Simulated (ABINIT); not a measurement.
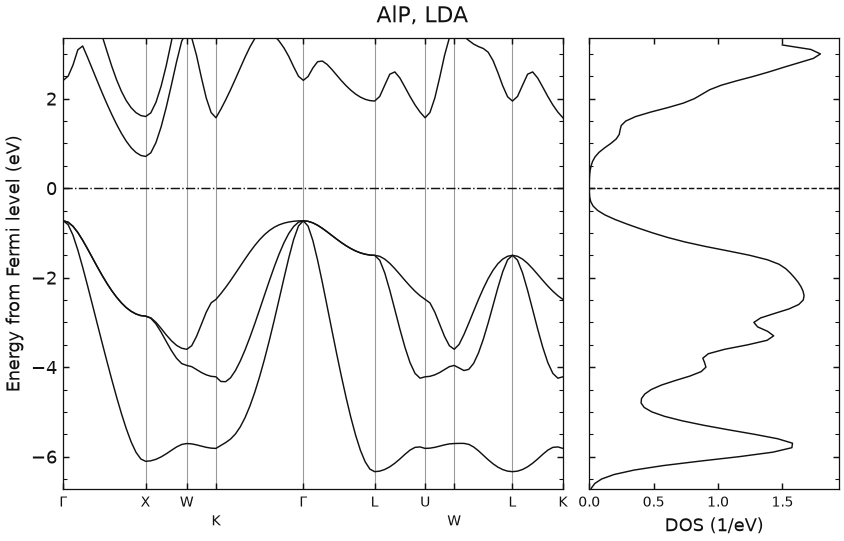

Band structure and density of states of zincblende AlP, space group F-43m (No. 216), 2 atoms in the primitive cell (cubic a = 5.451 Å). Level of theory: LDA, JTH PAW LDA v2.0, no spin polarisation, no spin-orbit coupling, 8×8×8 k mesh, 544 eV cutoff; code ABINIT. Energies are counted from the Fermi level. The path runs straight from each named point to the next. The DOS curve is built from the levels of the k mesh with Gaussians 0.55 eV wide, which also blur the band edges; ripples of that width can come from the mesh.

The bands leave a gap. The gap along this path is 1.44 eV and indirect, from the valence-band top at Γ to the conduction-band bottom at X; the smallest direct gap is 3.14 eV, at Γ. Three bands meet at the valence-band top at Γ: it is triply degenerate (spin aside). The direct gaps are 4.06 eV at U, 4.06 eV at K and 3.57 eV at X.

LDA, GGA and most meta-GGA functionals understate gaps.

The LDA band structure behind this (2 atoms in its input) took 26 s of wall time on one thread of Arm Neoverse V1. Launch command: `abinit run.abi > log 2>&1`. The host was shared with other jobs, which can slow a run.
